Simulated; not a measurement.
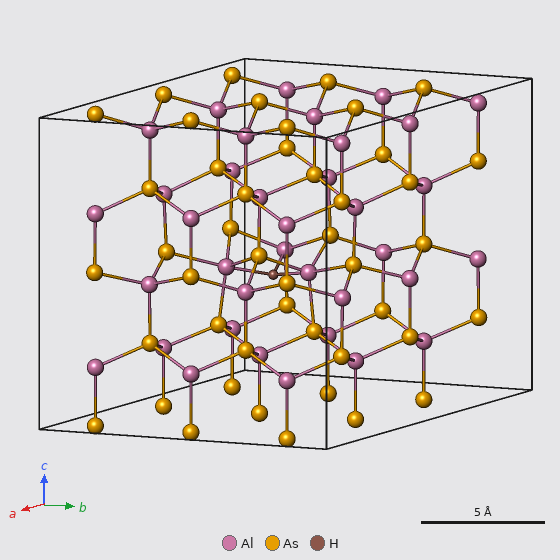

Structure drawing (ball-and-stick), viewed from a general direction. The wireframe shows the supercell. The host is AlAs, in a cell of 72 sites, and the cell is neutral.

How does this supercell depart from the perfect host?

Answer. An interstitial hydrogen atom. It is bonded to three Al at about 2.1 Å.

Computational set-up: DFT PBE, scalar-relativistic, plane waves, PAW, E_cut = 420 eV, 1×1×1 k-mesh, Gaussian smearing of 0.01 eV, collinear spins.

Does the cell have a net magnetic moment?

Answer. Yes, a net moment of 1.0 μB per cell in this solution.

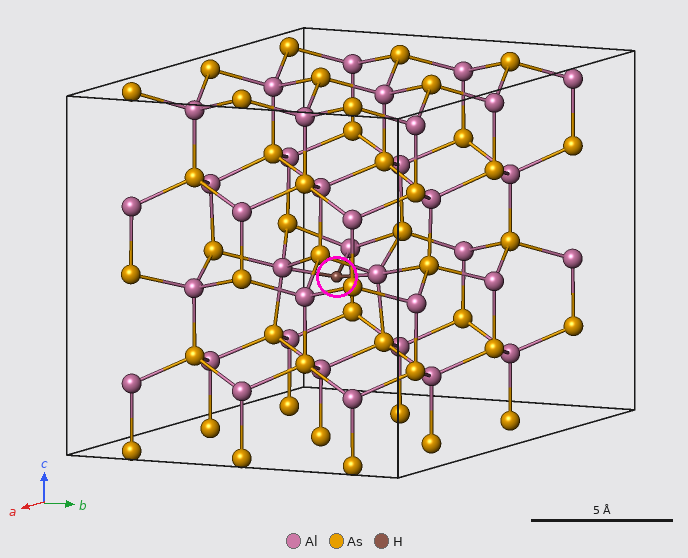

The same cell with a ring at the defect's site.

The atoms were relaxed in the host's cell with DFT PBE, scalar-relativistic, plane waves, PAW.

The PBE relaxation behind this (73 atoms in its input) took 5.2 min of wall time on 4 threads of virtual AMD Turin (Zen 5), with a peak memory of 3.7 GiB. The machine was shared, so the time is rough. The program was a development build.
